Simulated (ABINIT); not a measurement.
Positron calculation of Ru (part 2 of 2)

Ru (P6₃/mmc, 2 atoms in the cell); Kohn-Sham DFT of a periodic cell, PBEsol, JTH PAW PBE v2.0, no spin polarisation (ABINIT 10.8.3); cutoff 353.75 eV, 8×8×4 k-mesh, fermi-dirac of 0.136 eV. The structure derives from an entry of the Crystallography Open Database.

Geometry of the input (Å; fractional positions):
```
2.7058  0.0000  0.0000
-1.3529  2.3433  0.0000
0.0000  0.0000  4.2819
Ru 0.6667  0.3333  0.7500
Ru 0.3333  0.6667  0.2500
```

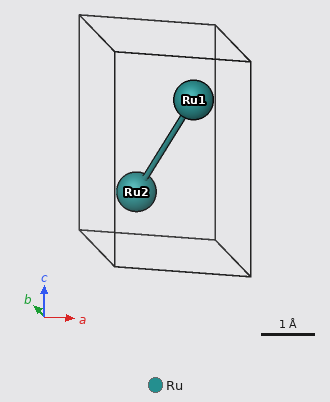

**Figure 1.** The input geometry (ball-and-stick view of the cell of the calculation, seen slightly off an axis; atoms are numbered from 1 in the order of the input).

What the program printed, continued:
```
--- !EnergyTerms
iteration_state     : {dtset: 1, }
comment             : Components of total free energy in Hartree
kinetic             :  2.29681160618776E+01
hartree             :  2.74324049191908E+01
xc                  : -7.76791996080730E+00
Ewald energy        : -1.63992206442879E+02
psp_core            :  1.12338360298606E+01
local_psp           : -9.42880647977389E+01
PAW spherical_terms :  1.30454615273377E+01
internal            : -1.91368372663159E+02
'-kT*entropy'       : -3.05213020046288E-03
total_energy        : -1.91371424793359E+02
total_energy_eV     : -5.20748175649580E+03
...

--- !EnergyTermsDC
iteration_state     : {dtset: 1, }
comment             : '"Double-counting" decomposition of free energy'
band_energy         : -1.47718119789636E+01
Ewald energy        : -1.63992206442879E+02
psp_core            :  1.12338360298606E+01
xc_dc               : -2.50397010847704E+01
PAW spherical_terms :  1.20152650857884E+00
internal            : -1.91368356968174E+02
'-kT*entropy'       : -3.05213020046288E-03
total_energy_dc     : -1.91371409098374E+02
total_energy_dc_eV  : -5.20748132941350E+03
...

--- !EnergyTermsWithPAWCore
iteration_state     : {dtset: 1, }
comment             : 'Components of total free energy, including PAW core contributions'
Total energy        : -9.05762456344307E+03
Total energy DC     : -9.05762454774808E+03
Total energy (eV)   : -2.46470520466934E+05
Total energy DC (eV): -2.46470520039852E+05
...

 Cartesian components of stress tensor (hartree/bohr^3)
  sigma(1 1)=  1.99433595E-04  sigma(3 2)=  0.00000000E+00
  sigma(2 2)=  1.99433593E-04  sigma(3 1)=  0.00000000E+00
  sigma(3 3)=  2.04893231E-04  sigma(2 1)=  0.00000000E+00

-Cartesian components of stress tensor (GPa)         [Pressure= -5.9211E+00 GPa]
- sigma(1 1)=  5.86753893E+00  sigma(3 2)=  0.00000000E+00
- sigma(2 2)=  5.86753887E+00  sigma(3 1)=  0.00000000E+00
- sigma(3 3)=  6.02816698E+00  sigma(2 1)=  0.00000000E+00

================================================================================
== DATASET  2 ==================================================================

--- !DatasetInfo
iteration_state: {dtset: 2, }
dimensions: {natom: 2, nkpt: 1, mband: 1, nsppol: 1, nspinor: 1, nspden: 1, mpw: 196, }
cutoff_energies: {ecut:  13.0, pawecutdg:  26.0, }
electrons: {nelect:   1.00000000E+00, charge:   0.00000000E+00, occopt:   2.00000000E+00, tsmear:   1.00000000E-02, }
meta: {optdriver: 0, ionmov: 0, optcell: 0, iscf: 17, paral_kgb: 0, }
...

 mkfilename : getden/=0, take file _DEN from output of DATASET   1.

 Real(R)+Recip(G) space primitive vectors, cartesian coordinates (Bohr,Bohr^-1):
 R(1)=  5.1132209  0.0000000  0.0000000  G(1)=  0.1955714  0.1129132  0.0000000
 R(2)= -2.5566105  4.4281792  0.0000000  G(2)=  0.0000000  0.2258265  0.0000000
 R(3)=  0.0000000  0.0000000  8.0916183  G(3)=  0.0000000  0.0000000  0.1235847
 Unit cell volume ucvol=  1.8321252E+02 bohr^3
 Angles (23,13,12)=  9.00000000E+01  9.00000000E+01  1.20000000E+02 degrees

 Coarse grid specifications (used for wave-functions):

 getcut: wavevector=  0.0000  0.0000  0.0000  ngfft=  18  18  30
         ecut(hartree)=     13.000   => boxcut(ratio)=   2.17337

 Fine grid specifications (used for densities):

 getcut: wavevector=  0.0000  0.0000  0.0000  ngfft=  24  24  40
         ecut(hartree)=     26.000   => boxcut(ratio)=   2.04487

--- Pseudopotential description ------------------------------------------------
- pspini: atom type   1  psp file is ./Ru.GGA_PBE-JTH.xml
 Pseudopotential format is: paw10
 basis_size (lnmax)=  6 (lmn_size= 18), orbitals=   0   0   1   1   2   2
 Spheres core radius: rc_sph= 2.21046734
 Shapefunction is SIN type: shapef(r)=[sin(pi*r/rshp)/(pi*r/rshp)]**2
 Radius for shape functions =  2.00219127
 Compensation charge density is not taken into account in XC energy/potential

--------------------------------------------------------------------------------

================================================================================

--- !BeginCycle
iteration_state: {dtset: 2, }
solver: {iscf: 17, nstep: 80, nline: 4, wfoptalg: 10, }
tolerances: {toldfe: 1.00E-09, }
...

     iter   Etot(hartree)      deltaE(h)  residm     nres2
 ETOT  1  -191.70449594599    -1.917E+02 5.360E+00 3.666E-01
 ETOT  2  -191.86483329788    -1.603E-01 8.731E-01 4.116E-02
 ETOT  3  -191.89971526271    -3.488E-02 2.357E+00 2.187E-03
 ETOT  4  -191.92225056667    -2.254E-02 4.927E-01 6.712E-04
 ETOT  5  -191.93646746661    -1.422E-02 9.689E-01 5.708E-04
 ETOT  6  -191.94567313978    -9.206E-03 1.952E-01 8.487E-05
 ETOT  7  -191.95151945785    -5.846E-03 3.823E-01 2.793E-04
 ETOT  8  -191.95535992089    -3.840E-03 8.198E-02 1.978E-04
 ETOT  9  -191.95781534711    -2.455E-03 1.527E-01 1.011E-03
 ETOT 10  -191.95942981034    -1.614E-03 3.492E-02 2.200E-04
 ETOT 11  -191.96046797151    -1.038E-03 6.168E-02 3.413E-04
 ETOT 12  -191.96114959460    -6.816E-04 1.485E-02 4.029E-04
 ETOT 13  -191.96158957011    -4.400E-04 2.525E-02 2.871E-04
 ETOT 14  -191.96187779920    -2.882E-04 6.278E-03 2.571E-04
 ETOT 15  -191.96206237151    -1.846E-04 1.040E-02 4.960E-04
 ETOT 16  -191.96218334545    -1.210E-04 2.636E-03 4.902E-04
 ETOT 17  -191.96226201467    -7.867E-05 4.294E-03 2.869E-04
 ETOT 18  -191.96230915207    -4.714E-05 1.100E-03 1.471E-03
 ETOT 19  -191.96234682409    -3.767E-05 1.775E-03 9.271E-05
 ETOT 20  -191.96236750208    -2.068E-05 4.569E-04 1.329E-04
 ETOT 21  -191.96238115676    -1.365E-05 7.335E-04 1.078E-04
 ETOT 22  -191.96239003880    -8.882E-06 1.897E-04 2.484E-05
 ETOT 23  -191.96239535148    -5.313E-06 3.035E-04 6.998E-06
 ETOT 24  -191.96239914918    -3.798E-06 7.874E-05 3.213E-06
 ETOT 25  -191.96240147802    -2.329E-06 1.258E-04 1.623E-06
 ETOT 26  -191.96240306161    -1.584E-06 3.270E-05 3.730E-07
 ETOT 27  -191.96240399330    -9.317E-07 5.221E-05 2.384E-08
 ETOT 28  -191.96240461507    -6.218E-07 1.360E-05 1.068E-08
 ETOT 29  -191.96240503302    -4.180E-07 2.170E-05 1.956E-08
 ETOT 30  -191.96240526719    -2.342E-07 5.660E-06 3.522E-09
 ETOT 31  -191.96240543112    -1.639E-07 9.036E-06 2.028E-09
 ETOT 32  -191.96240554363    -1.125E-07 2.359E-06 1.636E-10
 ETOT 33  -191.96240560890    -6.528E-08 3.767E-06 4.782E-10
 ETOT 34  -191.96240565923    -5.032E-08 9.841E-07 2.363E-10
 ETOT 35  -191.96240568723    -2.800E-08 1.572E-06 4.054E-11
 ETOT 36  -191.96240570556    -1.833E-08 4.110E-07 5.195E-11
 ETOT 37  -191.96240571976    -1.420E-08 6.571E-07 3.112E-10
 ETOT 38  -191.96240572566    -5.903E-09 1.719E-07 7.764E-11
 ETOT 39  -191.96240573002    -4.356E-09 2.749E-07 1.187E-10
 ETOT 40  -191.96240573325    -3.230E-09 7.192E-08 1.516E-10
 ETOT 41  -191.96240573571    -2.458E-09 1.151E-07 3.750E-10
 ETOT 42  -191.96240573690    -1.190E-09 3.012E-08 2.224E-10
 ETOT 43  -191.96240573792    -1.023E-09 4.821E-08 3.807E-11
 ETOT 44  -191.96240573945    -1.533E-09 1.263E-08 4.514E-11
 ETOT 45  -191.96240574046    -1.004E-09 2.021E-08 5.663E-11
 ETOT 46  -191.96240574067    -2.130E-10 5.296E-09 6.449E-11
 ETOT 47  -191.96240574014     5.283E-10 8.481E-09 1.958E-11

 At SCF step   47, etot is converged :
  for the second time, diff in etot=  5.283E-10 < toldfe=  1.000E-09

--- !ResultsGS
iteration_state: {dtset: 2, }
comment   : Summary of ground state results
lattice_vectors:
- [  5.1132209,   0.0000000,   0.0000000, ]
- [ -2.5566105,   4.4281792,   0.0000000, ]
- [  0.0000000,   0.0000000,   8.0916183, ]
lattice_lengths: [   5.11322,    5.11322,    8.09162, ]
lattice_angles: [ 90.000,  90.000, 120.000, ] # degrees, (23, 13, 12)
lattice_volume:   1.8321252E+02
convergence: {deltae:  5.283E-10, res2:  1.958E-11, residm:  8.481E-09, diffor:  0.000E+00, }
etotal    :  -1.91962406E+02
entropy   :   0.00000000E+00
fermie    :  -5.91019477E-01
cartesian_stress_tensor: null
pressure_GPa: null
xred      :
- [  6.6667E-01,   3.3333E-01,   7.5000E-01, Ru]
- [  3.3333E-01,   6.6667E-01,   2.5000E-01, Ru]
cartesian_forces: null
force_length_stats: {min: null, max: null, mean: null, }
...

 Integrated electronic density in atomic spheres:
 ------------------------------------------------
 Atom  Sphere_radius  Integrated_density
    1        2.21047          0.14242481
    2        2.21047          0.14242481

--------------------------------------------------------------------------------
 Results for electron-positron annihilation:

2 computations of positron lifetime have been performed (with different enhancement factors).

########## Lifetime computation 1

 # Zero-positron density limit of Arponen and Pajanne provided by Boronski & Nieminen
   + GGA corrections
   Ref.: Boronski and R.M. Nieminen, Phys. Rev. B 34, 3820 (1986)
         B. Barbiellini, M.J. Puska, T. Torsti and R.M.Nieminen, Phys. Rev. B 51, 7341 (1995)
 # Enhancement factor of Boronski & Nieminen
   Ref.: Boronski and R.M. Nieminen, Phys. Rev. B 34, 3820 (1986)

 Positron lifetime                         (ps)   =  1.01842464E+02
 Positron lifetime with IPM for core elec. (ps)   =  1.01996473E+02
 Annihilation rate                         (ns-1) =  9.81908689E+00
 Annihilation rate with IPM for core elec. (ns-1) =  9.80426058E+00

 Annihilation rate core/valence decomposition:
   Core    contribution to ann.rate          (ns-1) =  7.59689347E-02
   Valence contribution to ann.rate          (ns-1) =  9.74311795E+00
   Core    contribution to ann.rate with IPM (ns-1) =  5.95982008E-02
   Valence contribution to ann.rate with IPM (ns-1) =  9.74466238E+00

 Annihilation rate PAW decomposition:
   Plane-wave contribution to ann.rate          (ns-1) =  9.77315325E+00
   Plane-wave valence contribution to ann.rate  (ns-1) =  9.77300385E+00
   On-site core contribution to ann.rate        (ns-1) =  7.58195290E-02
   On-site valence contribution to ann.rate     (ns-1) = -2.98858936E-02
   Plane-wave contribution to ann.rate with IPM (ns-1) =  9.77308422E+00
   Plane-wave core contrb. to ann.rate with IPM (ns-1) =  6.36358226E-05

########## Lifetime computation 2

 # Zero-positron density limit of Arponen and Pajanne provided by Boronski & Nieminen
   + GGA corrections
   Ref.: Boronski and R.M. Nieminen, Phys. Rev. B 34, 3820 (1986)
         B. Barbiellini, M.J. Puska, T. Torsti and R.M.Nieminen, Phys. Rev. B 51, 7341 (1995)
 # Enhancement factor of Boronski & Nieminen IN THE RPA LIMIT
   Ref.: Boronski and R.M. Nieminen, Phys. Rev. B 34, 3820 (1986)

 Positron lifetime                         (ps)   =  9.70492156E+01
 Positron lifetime with IPM for core elec. (ps)   =  9.71890883E+01
 Annihilation rate                         (ns-1) =  1.03040503E+01
 Annihilation rate with IPM for core elec. (ns-1) =  1.02892209E+01

 Annihilation rate core/valence decomposition:
   Core    contribution to ann.rate          (ns-1) =  7.59809504E-02
   Valence contribution to ann.rate          (ns-1) =  1.02280694E+01
   Core    contribution to ann.rate with IPM (ns-1) =  5.95982008E-02
   Valence contribution to ann.rate with IPM (ns-1) =  1.02296227E+01

 Annihilation rate PAW decomposition:
   Plane-wave contribution to ann.rate          (ns-1) =  1.02641617E+01
   Plane-wave valence contribution to ann.rate  (ns-1) =  1.02640108E+01
   On-site core contribution to ann.rate        (ns-1) =  7.58299963E-02
   On-site valence contribution to ann.rate     (ns-1) = -3.59413881E-02
   Plane-wave contribution to ann.rate with IPM (ns-1) =  1.02640925E+01
   Plane-wave core contrb. to ann.rate with IPM (ns-1) =  6.36358226E-05

      (*) IPM=Independent particle Model

================================================================================

 ----iterations are completed or convergence reached----

 Mean square residual over all n,k,spin=   84.806E-10; max=  84.806E-10
 reduced coordinates (array xred) for    2 atoms
       0.666666666667      0.333333333333      0.750000000000
       0.333333333333      0.666666666667      0.250000000000
 rms dE/dt=  0.0000E+00; max dE/dt=  0.0000E+00; dE/dt below (all hartree)
    1       0.000000000000      0.000000000000      0.000000000000
    2       0.000000000000      0.000000000000      0.000000000000

 cartesian coordinates (angstrom) at end:
    1      1.35289999907889     0.78109717866706     3.21142499780741
    2     -0.00000000000000     1.56219435733412     1.07047499926914
 length scales=  1.000000000000  1.000000000000  1.000000000000 bohr
              =  0.529177210544  0.529177210544  0.529177210544 angstroms
 Fermi (or HOMO) energy (hartree) =  -0.59102   Average Vxc (hartree)=  -0.35931
 Eigenvalues (hartree) for nkpt=   1  k points:
 kpt#   1, nband=  1, wtk=  1.00000, kpt=  0.0000  0.0000  0.0000 (reduced coord)
  -0.59102

--- !EnergyTerms
iteration_state     : {dtset: 2, }
comment             : Components of total free energy in Hartree
kinetic             :  8.94499814335232E-02
local_psp           : -9.56306447321203E-01
PAW spherical_terms :  4.64174464218563E-02
positronic          : -8.20439019465834E-01
electronic          : -1.91371409098374E+02
electron_positron_interaction:  2.29444054393451E-01
total_energy        : -1.91962404063446E+02
total_energy_eV     : -5.22356312167751E+03
...

--- !EnergyTermsDC
iteration_state     : {dtset: 2, }
comment             : '"Double-counting" decomposition of free energy'
band_energy         : -5.91019476950172E-01
PAW spherical_terms :  0.00000000000000E+00
electron_positron_dc: -2.29421219212131E-01
positronic          : -8.20440696162319E-01
electronic          : -1.91371409098374E+02
electron_positron_interaction:  2.29444054393451E-01
total_energy_dc     : -1.91962405740143E+02
total_energy_dc_eV  : -5.22356316730275E+03
...

== END DATASET(S) ==============================================================
================================================================================

 -outvars: echo values of variables after computation  --------
            acell      1.0000000000E+00  1.0000000000E+00  1.0000000000E+00 Bohr
           etotal1    -1.9137140910E+02
           etotal2    -1.9196240574E+02
            fcart1     3.1596270733E-28  1.8242115413E-28 -0.0000000000E+00
                      -3.1596270733E-28 -1.8242115413E-28 -0.0000000000E+00
            fcart2     9.9999999999E+99  9.9999999999E+99  9.9999999999E+99
                       9.9999999999E+99  9.9999999999E+99  9.9999999999E+99
            rprim      5.1132209480E+00  0.0000000000E+00  0.0000000000E+00
                      -2.5566104740E+00  4.4281792362E+00  0.0000000000E+00
                       0.0000000000E+00  0.0000000000E+00  8.0916182930E+00
           strten1     1.9943359463E-04  1.9943359270E-04  2.0489323095E-04
                       0.0000000000E+00  0.0000000000E+00  0.0000000000E+00
           strten2     9.9999999999E+99  9.9999999999E+99  9.9999999999E+99
                       9.9999999999E+99  9.9999999999E+99  9.9999999999E+99
           xangst      1.3528999991E+00  7.8109717867E-01  3.2114249978E+00
                      -5.0067357633E-17  1.5621943573E+00  1.0704749993E+00
             xred      6.6666666667E-01  3.3333333333E-01  7.5000000000E-01
                       3.3333333333E-01  6.6666666667E-01  2.5000000000E-01
 Calculation completed.
```

Summary:

| quantity | value |
| --- | --- |
| outcome | converged |
| space group (tolerance 0.01 Å) | P6₃/mmc (194) |
| electrons treated | 32 |
| free energy | −5207.4813 eV |
| positron lifetime (one of the program's estimates) | 97.0 ps |
| Fermi energy | 14.260 eV |
| gap on the k-point mesh | none (metallic) |
| pressure | −5.92 GPa |
| largest force (length of the vector) | under 0.001 eV/Å |

Remarks:

Points of doubt noted for this run: PAW basis incomplete for positron. The cell is under a tension of 5.9 GPa at this level, so it is not at its volume of zero pressure.

Hardware used: one thread of Intel Xeon at 2.7 GHz. The host was shared with other jobs.
